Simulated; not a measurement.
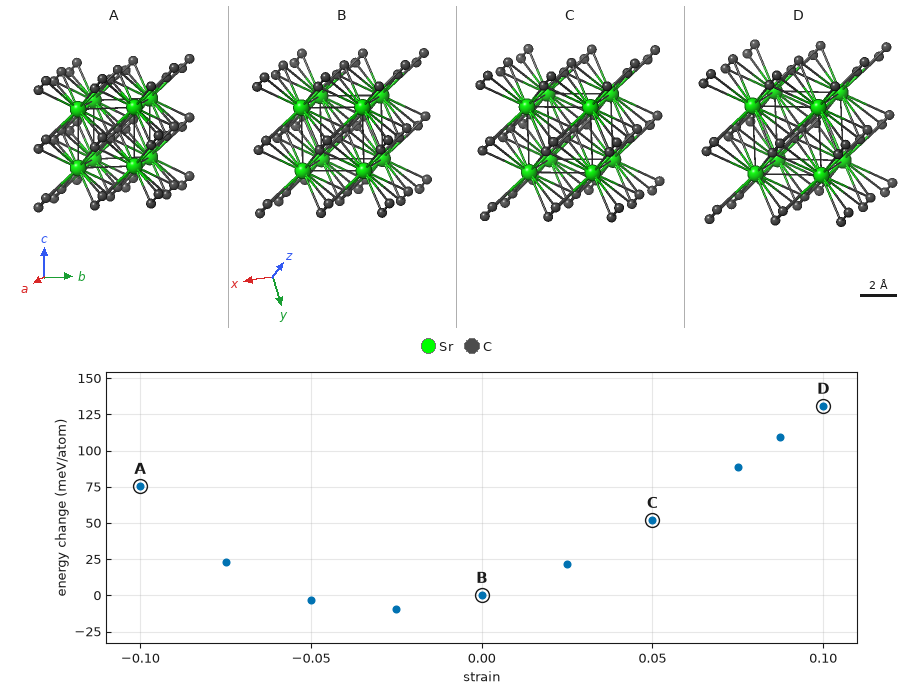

Energy scan for a crystal of SrC$_{2}$ (R-3m), in which the cell is strained equally along x and y, with the atoms kept at their fractional coordinates. x, y and z are the Cartesian axes of the input. The lettered frames are marked on the plot. Style: ball-and-stick. Shown: the cell of the calculation, slightly off an axis.

Method: DFT PBEsol, scalar-relativistic, plane waves, PAW. Set-up: plane-wave cutoff 420 eV; k-point mesh 9 × 9 × 9; occupations gaussian; smearing width 0.05 eV; no spin polarisation. Energies (free energies at the smearing named) are counted from the cell as listed in its source, which wasn't relaxed.

Question: Describe the profile.

Answer: The lowest computed point lies at the strain −0.025 (−9.4 meV/atom). At the ends of the scan the energy is 75.3 meV/atom (−0.10) and 130.6 meV/atom (0.10). The unrelaxed reference is under a pressure of −3.0 GPa, which tilts the curve. The distortion keeps the space group R-3m. At the strain −0.10 the cell of the drawing goes a 3.711 → 3.488 Å, b 3.711 → 3.488 Å, c 3.711 → 3.488 Å, α 85.4° → 81.0°, β 85.4° → 81.0°, γ 85.4° → 81.0°.

Time and hardware: 10 of the runs behind this (PBEsol single point; inputs of 3 atoms) took 3.1 to 4.8 s of wall time each (median 4.3 s), on one thread (processor not recorded). Launch command: `dft run input.yaml --threads 1 --pin off --max-ram 1228MiB --backend cpu --events-out ev --progress --plain --runs-dir out`. The program was a development build.
